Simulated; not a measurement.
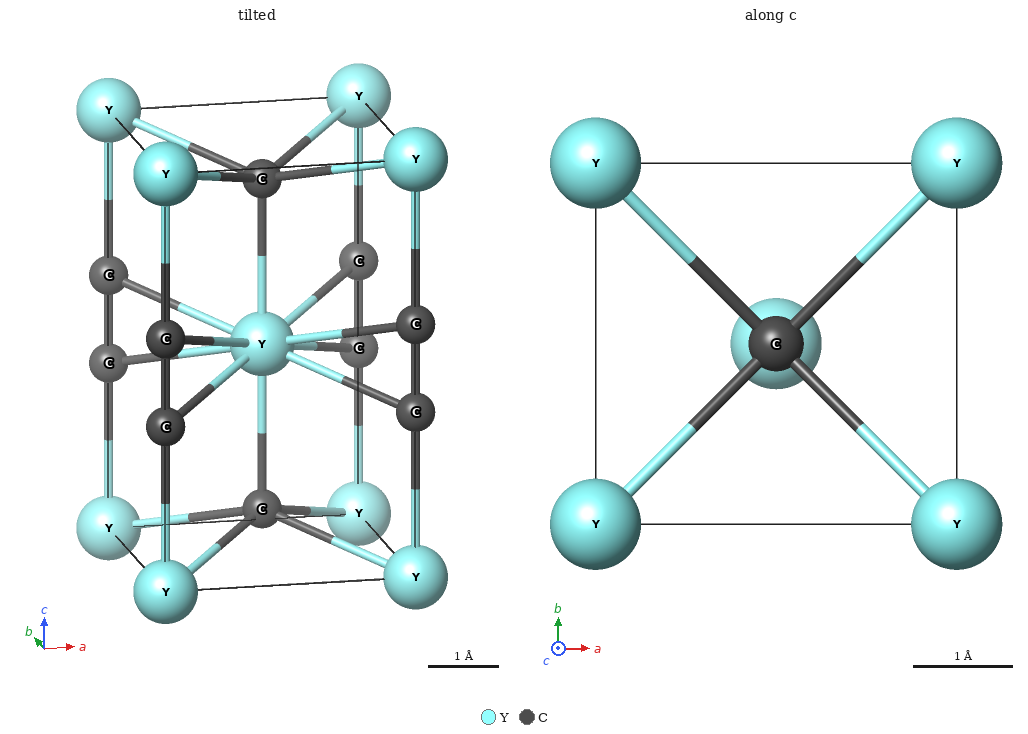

Ball-and-stick drawing of the structure, looking slightly off an axis and along the c axis. The conventional unit cell is outlined; an atom on or near a face, edge or corner is repeated at each equivalent position.

YC2, space group I4/mmm (No. 139), a = 3.677 Å, b = 3.677 Å, c = 6.194 Å, α = 90.00°, β = 90.00°, γ = 90.00°. Starting structure: a structure as deposited in the Crystallography Open Database. Earlier steps of the study may have refined or changed the cell and positions. It was the input of a calculation with the program.

This one geometry was computed with an electronic-structure code (DFT, plane waves, PAW) at four levels of theory: r2SCAN, PBE, LDA and PBE with spin-orbit coupling.

Q: Which level gives the highest pressure at this volume, and what does that say about its equilibrium volume?

A: Highest: PBE (0.0 GPa) and PBE with spin-orbit coupling (0.0 GPa), which points to the largest equilibrium volume. Lowest, with the smallest volume: LDA (-7.4 GPa). Levels within 0.5 GPa of each other can't be told apart.

Q: How does the band gap change with the level of theory?

A: All levels give a metal.

Q: Collect the results in a table.

A:
| level | cutoff (eV) | k-mesh of the run's cell | gap (eV) | pressure (GPa) |
| --- | --- | --- | --- | --- |
| r2SCAN | 500 | 16×16×16 | metal | -0.9 |
| PBE | 420 | 16×16×16 | metal | 0.0 |
| LDA | 420 | 16×16×16 | metal | -7.4 |
| PBE with spin-orbit coupling | 420 | 16×16×16 | metal | 0.0 |

Gaps are taken on the k-mesh, the band path or extra points of each run.

Wall times with 3 atoms in the input: LDA single point, 33 s; PBE single point, 34 s; r2SCAN single point, 50 s; PBE single point with spin-orbit coupling, 51 s. They ran on one thread of Intel Xeon 6975P-C (Granite Rapids). Launch command: `dft run input.yaml --threads 1 --pin off --max-ram 2560MiB --backend cpu --events-out ev --progress --plain --runs-dir out`. The times give a sense of scale, and aren't a controlled comparison. The hosts were shared, and the program was a development build.
